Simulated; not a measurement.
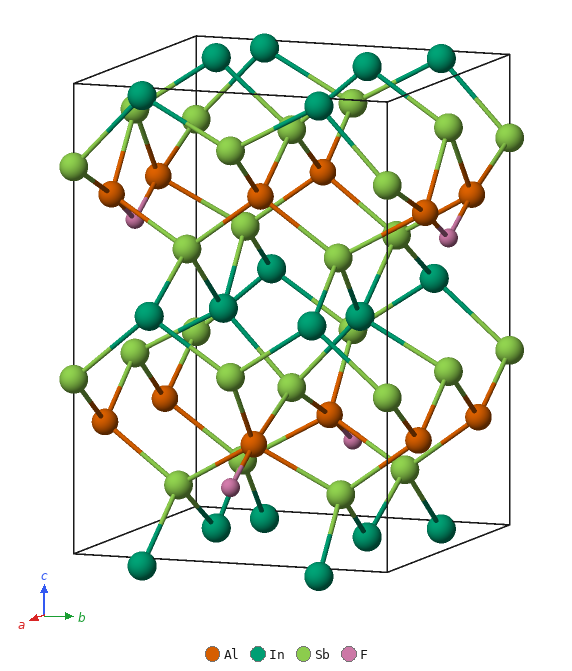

An orthographic ball-and-stick view of the structure, slightly off an axis. Thin lines show the conventional unit cell, with boundary atoms drawn in all their periodic places.

The composition is Al4In4Sb8F.

To which atoms is each In bonded?

Answer. Four Sb in a distorted tetrahedral arrangement.

What surrounds each Sb atom?

Answer. Each Sb has two Al and two In.

What do the bonds build: molecules, chains, layers or a framework?

Answer. The bonds build a three-dimensional framework.

Origin of the cell: a structure listed in the Materials Project, repeated into a supercell with a point defect put in. The cell was then strained or its atoms displaced on purpose. The atoms were relaxed in a fixed cell with the program, DFT PBEsol, scalar-relativistic, plane waves, PAW.

Cost: the PBEsol relaxation behind this (17 atoms in its input) needed 2.1 min on 4 threads of AMD EPYC 9R45 (Zen 5), with a peak memory of 1.9 GiB. The host was shared with other jobs. The program was a development build.
